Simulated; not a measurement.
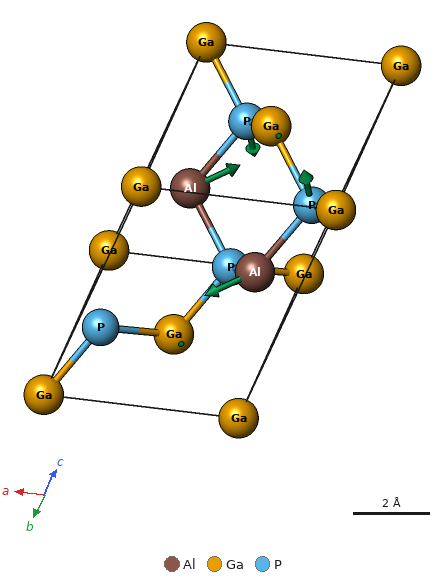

Normal modes of a crystal of AlGaP$_{2}$, space group P-4m2 (No. 115), at the zone centre of a doubled cell. The levels lie at 116, 123 (×2), 154 (×2), 179, 271 (×2), 289, 304, 323, 334 (×2), 347, 365, 392 (×2), 420, 422, 424 (×2) cm⁻¹. One mode is drawn. Displacements are drawn as green arrows; their common scale and sign are arbitrary. Style: ball-and-stick. Shown: the cell of the calculation, from a free direction.

Theory: DFT PBE, scalar-relativistic, plane waves, PAW. (plane-wave cutoff 420 eV; k-point mesh 6 × 6 × 6; occupations gaussian; smearing width 0.05 eV; no spin polarisation)

Frequencies are those without the non-analytic (LO–TO) term.

### To which level does it belong?

The level at 392 cm⁻¹. This is a doubly degenerate mode (one member of the set is drawn), level 12 of 15, counted from below (the three translations aside). Atoms of one kind move against one another, with no net shift of any sublattice; it stretches short Al–P bonds (2.38 Å); the kinetic energy is shared as Al 54 %, P 45 %, Ga 1 %. It changes sign from one half of the doubled cell to the other: it belongs to the zone boundary, q = (1/2, 1/2, 1/2) in the reciprocal vectors of the undoubled cell.

Time and hardware: the PBE phonon run behind this needed 78 s (wall time) on 2 threads of Intel Xeon Platinum 8223CL (Skylake/Cascade Lake), with a peak memory of 0.74 GiB. The command was `dft run input.yaml --threads 2 --pin off --max-ram 5120MiB --backend cpu --events-out ev --progress --plain --runs-dir out`. The host was shared, so the time is rough. The program was a development build.
